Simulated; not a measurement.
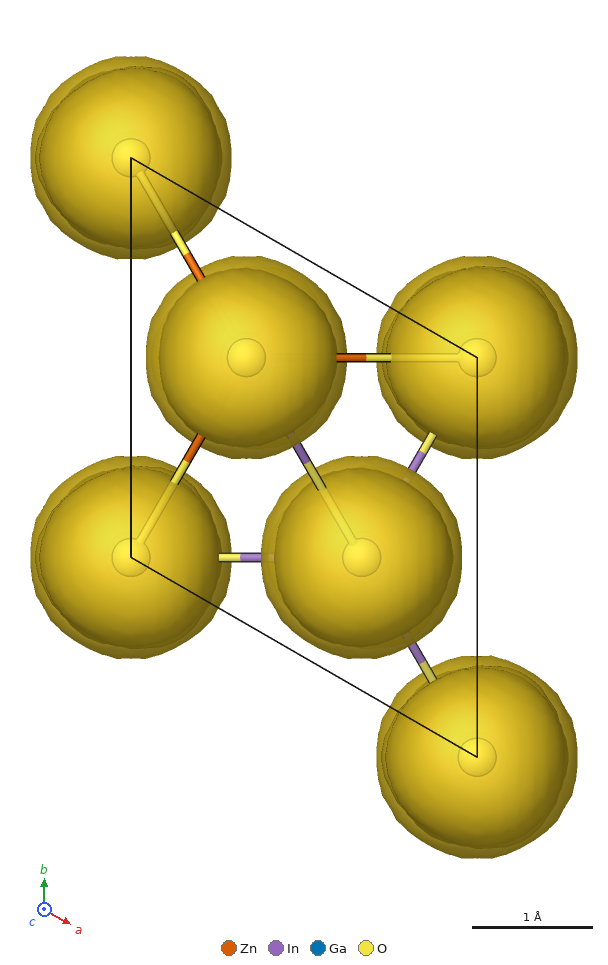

Zn$_{3}$InGaO$_{6}$. Isosurface of the valence charge density (pseudo) at 1 e/Å³ (yellow), seen along the c axis. Sticks mark near contacts.

Space group R3m; a cell that goes back to a database of computed crystals (as listed there, or changed since), not necessarily the ambient phase; PAW files of the earlier set (soft_1).

Theory: DFT PBE, scalar-relativistic, plane waves, PAW.

The density is the valence pseudo-density of a PAW calculation; it isn't the true density close to the nuclei.

> Which contacts does the surface bridge?

At this value the density breaks into separate islands; it holds about 70 % of the electrons treated as valence (semicore included). It bridges none of the near contacts. It is pinched off along the sampled Ga–O (1.92 Å), Zn–O (1.98 Å), In–O (2.21 Å) and Ga–O (1.99 Å) contacts. On the grid the lowest density along these lines, outside the cores, is 0.65 e/Å³ (Ga–O, 1.92 Å), 0.6 e/Å³ (Zn–O, 1.98 Å), 0.46 e/Å³ (In–O, 2.21 Å) and 0.58 e/Å³ (Ga–O, 1.99 Å).

Cost: the PBE single point behind this (11 atoms in its input) needed 52 s (wall time) on 4 threads of Arm Neoverse V1, with a peak memory of 0.99 GiB. Command: `dft run input.yaml --threads 4 --pin off --max-ram 8192MiB --backend cpu --events-out ev --progress --plain --runs-dir out`. The host was shared with other jobs. The program was a development build.
